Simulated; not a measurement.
## Single-point calculation of TiPbO3

TiPbO3 (P4mm, 5 atoms in the cell), computed with DFT, PBEsol, plane waves, PAW, no spin polarisation.

The structure derives from an entry of the Crystallography Open Database.

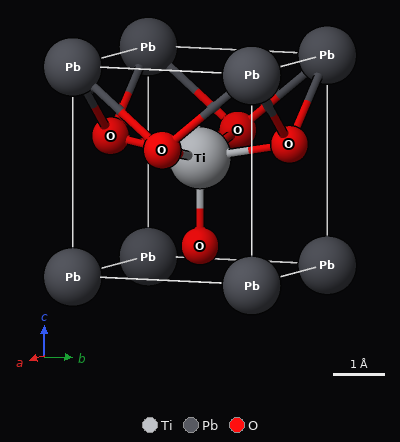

The input geometry (ball-and-stick view of the cell of the calculation, seen slightly off an axis). Near neighbours in the crystal (not all of them lie inside the picture): Ti has 6 O at 1.77 to 2.45 Å; Pb has 4 O at 2.50 Å; O has 2 Ti at 1.77 to 2.45 Å; O has 2 Pb at 2.50 Å and 2 Ti at 1.97 Å.

## Input
```yaml
crystal:
  lattice:
    - [3.8699576504, 0.0, 0.0]
    - [0.0, 3.8699576504, 0.0]
    - [0.0, 0.0, 4.2128531877]
  atoms:
    - { symbol: Ti, position: [0.5, 0.5, 0.5339853345] }
    - { symbol: Pb, position: [0.0, 0.0, -0.0050263799] }
    - { symbol: O, position: [0.5, 0.5, 0.114844699] }
    - { symbol: O, position: [0.5, 0.0, 0.6186981732] }
    - { symbol: O, position: [0.0, 0.5, 0.6186981732] }
basis:
  ecutwfc: "18.4 Ry"
  ecutrho_ratio: 4
kpoints:
  mp_grid: { grid: [8, 8, 8] }
hamiltonian:
  xc: pbesol
scf:
  occupations: { method: gaussian, width: 0.05 }
  mixing: { preconditioner: local_kerker }
output:
  forces: true
  stress: true
```

Hardware: 8 threads of AMD EPYC 7571, 64 GiB of memory available, shared host.

Launch command:
```bash
dft run input.yaml --threads 8 --pin off --max-ram 15360MiB --backend cpu --events-out ev --progress --plain --runs-dir out
```

## What the program printed
```
Warning: basis.ecutwfc = 250.34475346308957 eV is below the records' recommended 420 eV, and the density's cutoff is lower with it unless basis.ecutrho_ratio is high enough to keep the records' density cutoff: compare with a run at a higher cutoff
Warning: basis.ecutrho_ratio = 4 (ecutrho = 1001.3790138523583 eV) is below the records' recommended 1680 eV
Engine: dft, x86_64-unknown-linux-gnu
Pseudopotentials: kind: paw
Pseudopotential: Ti, paw, valence charge 12, recommended cutoff 420 eV (normal), Ti.paw
Pseudopotential: Pb, paw, valence charge 14, recommended cutoff 420 eV (normal), Pb.paw
Pseudopotential: O, paw, valence charge 6, recommended cutoff 420 eV (normal), O.paw
Functional definition: PBEsol
  exchange = pbesol_x
  correlation = pbesol_c
Crystal: 5 atoms, lattice volume = 63.094 Å³
Basis set: ecut = 250.34475346308957 eV, 551 PW (Γ), exchange–correlation on 40×40×48 points (8 copies of the dense FFT grid, shifted against one another)
Bands: 27, of which v1, the nominal top of the filled ones, is band 22 counted from 1 (21 counted from 0)
Symmetry: 8 space group operations
Space group: P4mm (ITA 99), of the structure as read, at distance tolerance 4.0e-5 Å
k-points: 75 of 512 (time reversal used)
Non-local potential: Ti, projectors of the file, l = 0: 3, l = 1: 2, l = 2: 3, l = 3: 1
Non-local potential: Pb, projectors of the file, l = 0: 2, l = 1: 2, l = 2: 2, l = 3: 2
Non-local potential: O, projectors of the file, l = 0: 2, l = 1: 2, l = 2: 1
PAW form: soft (Blöchl's): semilocal exchange-correlation on the pseudo side does not see the compensation charge
PAW frozen core: Ti, regenerated for the run's functional, and the local potential with it (the file was generated under x = pbe(κ = 0.804, μ = 0.2195149727645171), c = pbe(β = 0.06672455060314922))
PAW frozen core: Pb, regenerated for the run's functional, and the local potential with it (the file was generated under x = pbe(κ = 0.804, μ = 0.2195149727645171), c = pbe(β = 0.06672455060314922))
PAW frozen core: O, regenerated for the run's functional, and the local potential with it (the file was generated under x = pbe(κ = 0.804, μ = 0.2195149727645171), c = pbe(β = 0.06672455060314922))
PAW one-centre angular grid: Ti, 590 points (default); XC on 64 Gauss nodes
PAW one-centre angular grid: Pb, 590 points (default); XC on 64 Gauss nodes
PAW one-centre angular grid: O, 110 points (default); XC on 64 Gauss nodes
Initial density: superposition of atomic densities (neutral atoms: chi_scale 0, normalization atom), corrected by the library's trained network
Initial wavefunctions: pseudopotential atomic-orbital guess
Functional: x = pbesol(κ = 0.804, μ = 0.12345679012345678), c = pbesol(β = 0.046)
SCF iter   1: F=—  HF=-15909.108425 eV  |F-HF|=—  |Δ(HF+E_count)|=         —  Δρ=6.64e-2  dr2=1.30e0  ethr=1.77e-3  ⟨swp⟩=6.5  Hψ=9585  notcnv=0
SCF iter   2: F=—  HF=-15908.738201 eV  |F-HF|=—  |Δ(HF+E_count)|=   3.70e-1  Δρ=2.11e-2  dr2=1.32e-1  ethr=1.77e-3  ⟨swp⟩=2.0  Hψ=4267  notcnv=0  defer=75
SCF iter   3: F=—  HF=-15908.715472 eV  |F-HF|=—  |Δ(HF+E_count)|=   2.27e-2  Δρ=1.01e-2  dr2=1.49e-2  ethr=3.00e-4  ⟨swp⟩=2.5  Hψ=4075  notcnv=0
automatic band count: iteration 3 solves 26 bands in place of 27: the levels show a gap, and the empty bands left out lie too high to hold charge; the band table lists the bands solved (type scf.n_extra_bands for more)
SCF iter   4: F=—  HF=-15908.718249 eV  |F-HF|=—  |Δ(HF+E_count)|=   2.78e-3  Δρ=3.27e-3  dr2=2.25e-3  ethr=3.39e-5  ⟨swp⟩=2.0  Hψ=3302  notcnv=0
SCF iter   5: F=—  HF=-15908.718901 eV  |F-HF|=—  |Δ(HF+E_count)|=   6.52e-4  Δρ=1.03e-3  dr2=5.43e-4  ethr=5.11e-6  ⟨swp⟩=2.0  Hψ=3030  notcnv=0
SCF iter   6: F=—  HF=-15908.718809 eV  |F-HF|=—  |Δ(HF+E_count)|=   9.23e-5  Δρ=1.70e-4  dr2=8.63e-6  ethr=1.23e-6  ⟨swp⟩=2.0  Hψ=2871  notcnv=0
SCF iter   7: F=—  HF=-15908.716554 eV  |F-HF|=—  |Δ(HF+E_count)|=   2.25e-3  Δρ=4.52e-5  dr2=6.86e-7  ethr=1.96e-8  ⟨swp⟩=2.0  Hψ=3585  notcnv=0
SCF iter   8: F=-15908.716554 eV  HF=-15908.716554 eV  |F-HF|=1.06e-8  |Δ(HF+E_count)|=   7.92e-8  Δρ=8.40e-6  dr2=2.60e-8  ethr=2.27e-10  ⟨swp⟩=4.7  Hψ=7008  notcnv=0
SCF 1 converged in 8 iterations: F = -15908.716554 eV  dr2 = 2.60e-8
  greatest PAW one-centre occupation: 1.024 electrons in one spin orbital (limit 2), on the Ti atom at site 0 (counted from 0), in its partial waves of l = 1
```

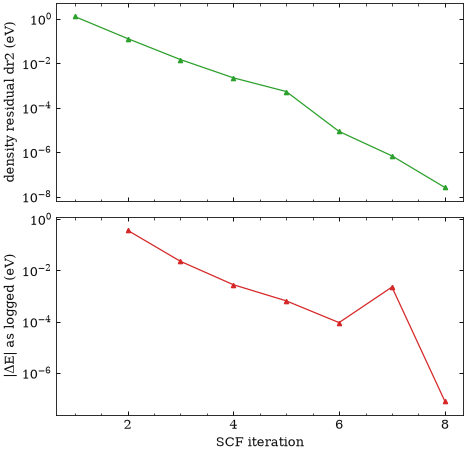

Convergence of the self-consistent field: density residual dr2 and size of the energy change against the SCF iteration. The residual falls at every step.

```
SCF converged after 8 iterations
Free energy (F): -15908.716554 eV
Harris-Foulkes:  -15908.716554 eV  (|F-HF|=1.06e-8)
Internal energy: -15908.716554 eV  (E = F + TS)
E sigma→0 (E₀):  -15908.716554 eV
Fermi energy:    11.201552 eV
--- Per-component energies (eV) ---
  E_band       = -184.502556
  E_kinetic    = 1113.650270
  E_local      = -2684.745252  (includes V_loc(G=0)·N_el)
  E_nonlocal   = 474.815808
  E_hartree    = 1027.924886
  E_xc         = -545.092937
  E_vxc        = -548.459910  (∫ρ·V_xc dr)
  E_paw        = -11719.852542  (= ΣΔE_a)
  E_vpaw       = -595.654587  (= ΣTr[D̂ρ^β])
  E_aug_tail   = 0.041794  (compensation charges beyond the density's cutoff)
  E_ewald      = -3575.765945
  E_core_change = 0.307365  (= ΣΔE_core)
  E_smearing   = -0.000000  (= −TS)
  E_closure    = -0.000000  (closes the sum)
  Σ components = -15908.716554   (vs F -15908.716554, Δ=0.00e0)
--- Forces (eV/Å), atoms counted from 1 ---
  atom   1  Ti    -0.00000000     0.00000000     0.32450357
  atom   2  Pb    -0.00000000     0.00000000     0.19469562
  atom   3  O     -0.00000000     0.00000000    -0.09128947
  atom   4  O     -0.00000000     0.00000000    -0.21386327
  atom   5  O      0.00000000     0.00000000    -0.21386327
  max |Σ_I F_I| component: 1.83e-4 eV/Å
--- Stress (GPa, compression-positive) ---
       -4.294661       0.000000       0.000000
        0.000000      -4.294661       0.000000
        0.000000       0.000000       0.382973
  P = ⅓ Tr σ = -2.7354 GPa (-27.354 kbar)
```

## Results in brief

```json
{"quantity": "outcome", "value": "converged"}
{"quantity": "space group (tolerance 0.01 Å)", "value": "P4mm (99)"}
{"quantity": "electrons treated", "value": "44"}
{"quantity": "free energy", "value": "−15908.7166 eV"}
{"quantity": "Fermi energy", "value": "11.202 eV"}
{"quantity": "pressure", "value": "−2.74 GPa"}
{"quantity": "largest force (length of the vector)", "value": "0.325 eV/Å"}
{"quantity": "wall time", "value": "2.6 s (CPU time 16 s)"}
{"quantity": "peak memory", "value": "0.48 GiB"}
```

## Notes

Settings chosen away from the usual ones: basis.ecutwfc = "18.4 Ry", scf.mixing.preconditioner = "local_kerker". These settings are looser than, or depart from, a standard set-up, so the numbers are not reference values for this system. Warnings of the run: the cutoff is below the recommended one. Spin–orbit coupling is left out, which matters for Pb.
